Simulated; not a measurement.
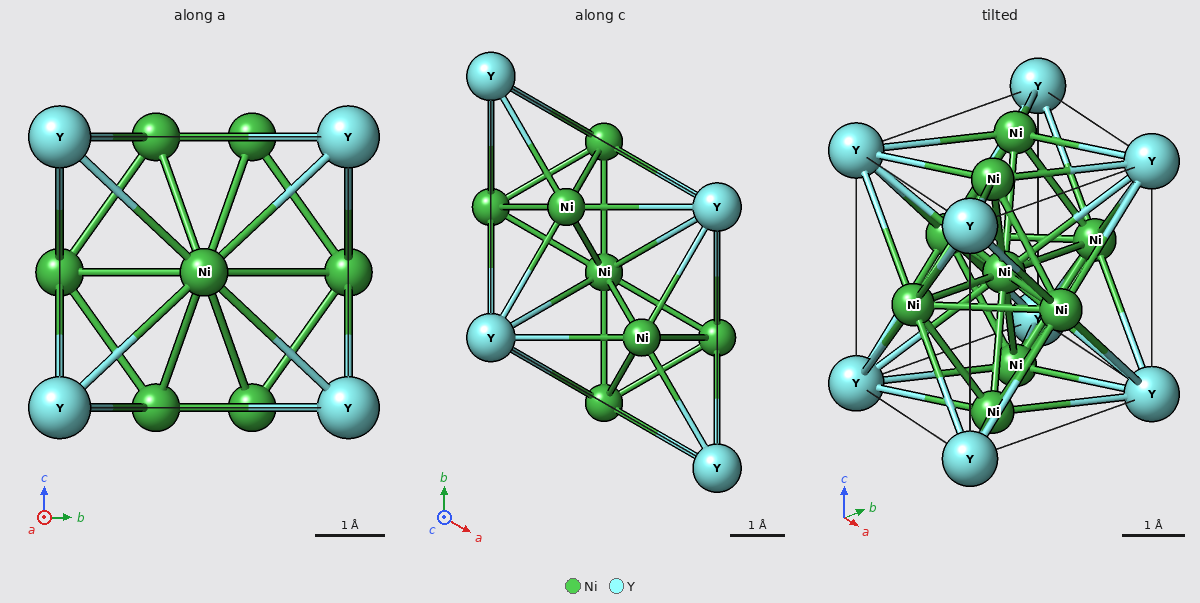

The image is a ball-and-stick drawing of a crystal, viewed along the a axis, along the c axis and slightly off an axis. Lines trace the edges of the conventional unit cell.

Unit-cell dimensions: a = 4.883 Å, b = 4.883 Å, c = 3.967 Å, α = 90.00°, β = 90.00°, γ = 120.00°.

Bonding distances used: Ni–Ni up to 2.73 Å, Ni–Y up to 3.23 Å (cut-off distances).

Question: Read off the composition.

Answer: YNi5. The cell holds 1 Y, 5 Ni, counting shared atoms by their share.

Question: Space group?

Answer: P6/mmm (No. 191), with Ni on 2c, Y on 1a and Ni on 3g.

Question: Which prototype does it follow?

Answer: CaCu₅ type.

It derives from a structure as deposited in the Crystallography Open Database. Earlier steps of the study may have refined or changed the cell and positions. The program was used for an electronic-structure calculation on it.

Run time: the run behind this (6 atoms in its input) took 11 s (wall time) on 2 threads (processor not recorded). The program was a development build.
